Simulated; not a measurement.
System: Hf.

```yaml
crystal:
  lattice:
    - [4.91922, 0.00000, 0.00000]
    - [-2.45961, 4.26017, 0.00000]
    - [0.00000, 0.00000, 3.06107]
  atoms:
    - { symbol: Hf, position: [0.66667, 0.33333, 0.50000] }
    - { symbol: Hf, position: [0.33333, 0.66667, 0.50000] }
    - { symbol: Hf, position: [0.00000, 0.00000, 0.00000] }
```

Space group P6/mmm; a cell that goes back to a database of computed crystals (as listed there, or changed since), not necessarily the ambient phase.

These are results of DFT PBEsol, scalar-relativistic, plane waves, PAW, not measurements.

**What will maps of the valence pseudo-density and electron localisation function show?**

Hf–Hf (3.06 Å): the density is about 0.2 e/Å³ at the midpoint; the ELF is about 0.25 at the midpoint: no shared electron pair shows on this line.

**Does the calculation give a band gap?**

It is metallic or semimetallic at this level of theory: no gap opens.

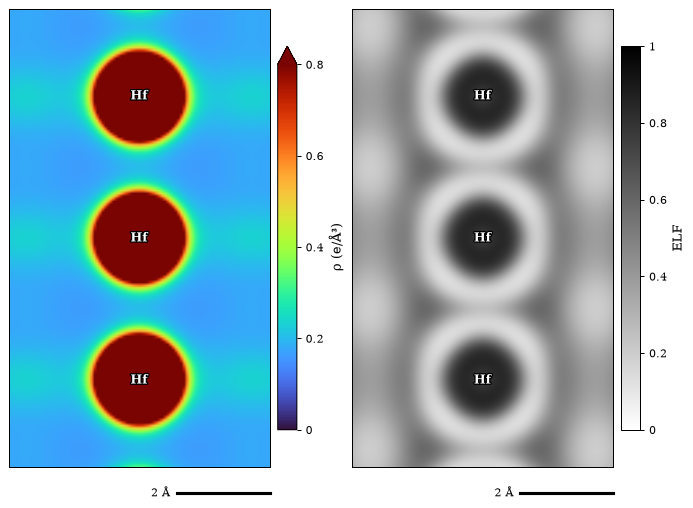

Computed valence pseudo-density and electron localisation function on the (100) plane of the conventional cell, in this order. 

Timing: a run of the PBEsol cell relaxation behind this (3 atoms in its input) took 2.2 min of wall time on one thread of Intel Xeon Platinum 8375C (Ice Lake), with a peak memory of 0.67 GiB. The host was shared, and the program was a development build.
